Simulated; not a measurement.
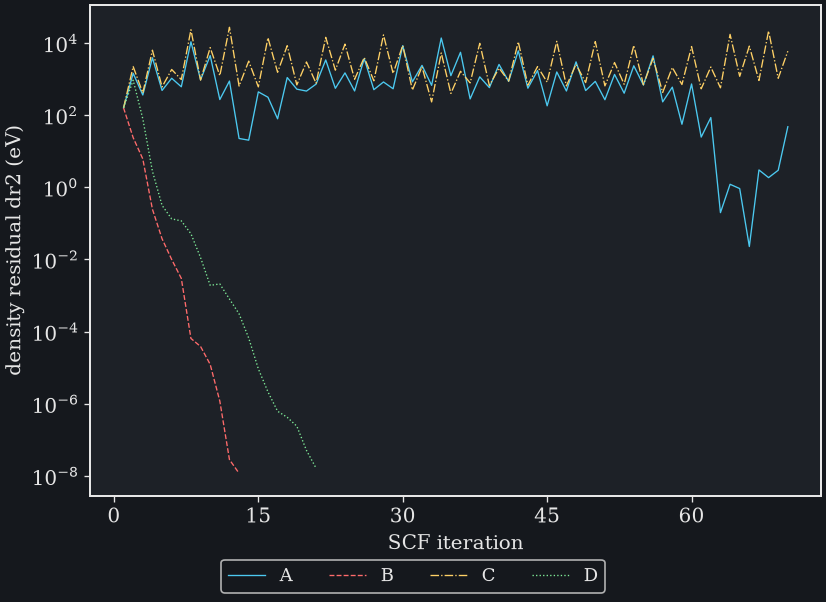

Convergence of one system under several settings.
The run: MnIn$_{2}$S$_{4}$ (Fd-3m, 14 atoms in the cell), by DFT, PBE, PAW, plane waves, scalar-relativistic; cutoff 420 eV, 3×3×3 k-mesh, Fermi–Dirac smearing of 0.03 eV, collinear spins.
Iteration limit: 70.

A: Anderson, beta 0.8, history 2, no preconditioner
B: Broyden, beta 0.5, preconditioner ldos
C: Anderson, beta 1.0, history 2, no preconditioner
D: Anderson, beta 1.0, backtracking line search

**How did each run end?**

Run B converged in 13 iterations. Run D converged in 21 iterations. Run A stopped unconverged after 70 (irregular wandering). Run C stopped unconverged after 70 (divergence).

**Which is quickest by iteration count?**

Run B (Broyden, beta 0.5, preconditioner ldos), with 13 against 21 for the next.

The converged runs agree in energy within 1 meV per atom.

Run times: 4 timed runs behind this (inputs of 14 atoms; 2 unconverged or failed) lasted 12 s to 3.3 min of wall time each, on 2 threads of Arm Neoverse V2. The hosts were shared, so the times are rough. The program was a development build.
